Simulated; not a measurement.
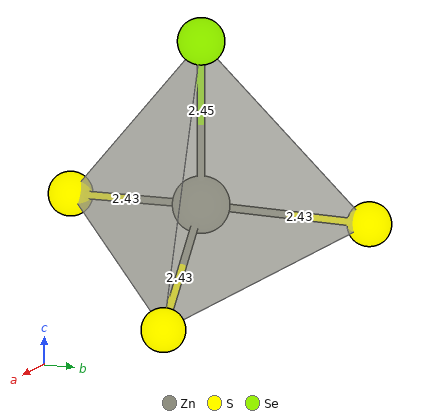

The ZnS3Se unit about Zn in ZnCdSeS. The structure is a calculation's input; it may be strained or unrelaxed.

ZnCdSeS, space group P3m1 (No. 156), a = 4.043 Å, b = 4.043 Å, c = 6.773 Å, α = 90.00°, β = 90.00°, γ = 120.00°

| site | Wyckoff | x | y | z |
| --- | --- | --- | --- | --- |
| Zn | 1b | 0.3333 | 0.6667 | 0.9905 |
| Cd | 1a | 0.0000 | 0.0000 | 0.5183 |
| Se | 1b | 0.3333 | 0.6667 | 0.3515 |
| S | 1a | 0.0000 | 0.0000 | 0.8918 |

Give the distortion indices.

It is closest to the tetrahedron.

| measure | value |
| --- | --- |
| mean bond length | 2.432 Å |
| bond-length distortion index (Baur) | 0.003 |
| effective coordination number (Hoppe) | 4.00 |
| shape measure against the tetrahedron | 0.12 |
| shape measure against the see-saw | 9.06 |
| centre off the ligands' centroid by | 0.11 Å |
| polyhedral volume | 7.34 Å³ |
| quadratic elongation | 1.004 |
| bond-angle variance | 13.7 deg² |
| τ4 | 0.95 |

A run of the PBE single point behind this (4 atoms in its input) took 12 s of wall time on 4 threads of Arm Neoverse N1, with a peak memory of 0.57 GiB. The host was shared, and the program was a development build.
